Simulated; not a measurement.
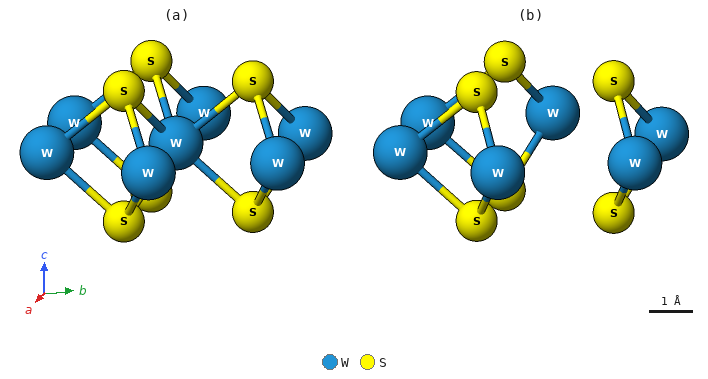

Left: perfect WS2. Right: the same region with one point defect, after relaxing the atoms in a supercell of 72 sites. A ball-and-stick model of the atoms within 3.3 Å of one point, seen slightly off an axis.

These are results of DFT PBE, scalar-relativistic, plane waves, PAW, not measurements. Settings: plane-wave cutoff 420 eV; k-point mesh 1 × 1 × 1; occupations gaussian; smearing width 0.01 eV; collinear spin. The cell is small and the k-mesh coarse, so the numbers are rough. A uniform background neutralises the charged cell. The axes drawn are those of the host's conventional cell.

### What kind of defect was made?

A tungsten atom is taken out (a vacancy).

The charge state of the cell is −2.

### What does the relaxation do around it?

Around the empty W site the host had 6 S at 2.42 Å; after relaxation the nearest atoms are 6 S at 2.43 to 2.55 Å. Of the host's atoms, a sulfur atom moves furthest from its site, by 0.18 Å. The cell ends without a net magnetic moment.

Wall-clock times, where recorded: PBE single point (72 atoms), 21 s; PBE relaxation (71 atoms), 3.4 min. They ran on 4 threads of Arm Neoverse V1. Each time covers all that its run computed. The machines were shared with other jobs. The program was a development build.
